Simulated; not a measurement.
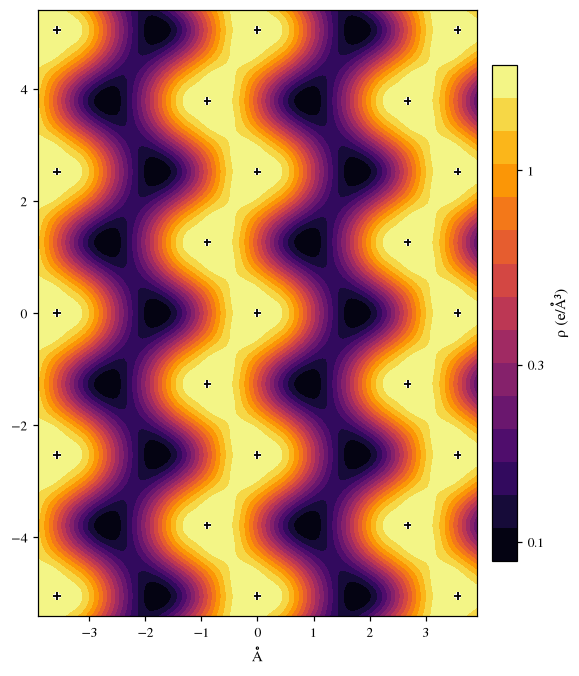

The valence pseudo-density on a plane through atoms (crosses mark nuclei in the plane).

Theory: DFT PBE, scalar-relativistic, plane waves, PAW.

Candidates:
A. ZrP2, a = 6.50 Å, b = 3.52 Å, c = 8.80 Å, α = 90.00°, β = 90.00°, γ = 90.00°. Space group Pnma.
B. C, a = 3.57 Å, b = 3.57 Å, c = 3.57 Å, α = 90.00°, β = 90.00°, γ = 90.00°. Space group Fd-3m.
C. Pt (slab), a = 2.81 Å, b = 2.81 Å, c = 23.88 Å, α = 90.00°, β = 90.00°, γ = 120.00°. 

Which system is this?

Candidate B: C on the (110) plane of the conventional cell, which holds C. C–C (1.55 Å): ρ is about 1.6 e/Å³ halfway.

Time and hardware: 3 timed runs behind this took 3.3 s to 7.8 min of wall time each, on 1 to 4 threads of Arm Neoverse V1 or Intel Xeon at 2.5 GHz (Skylake/Cascade Lake). Shared hosts; development build.
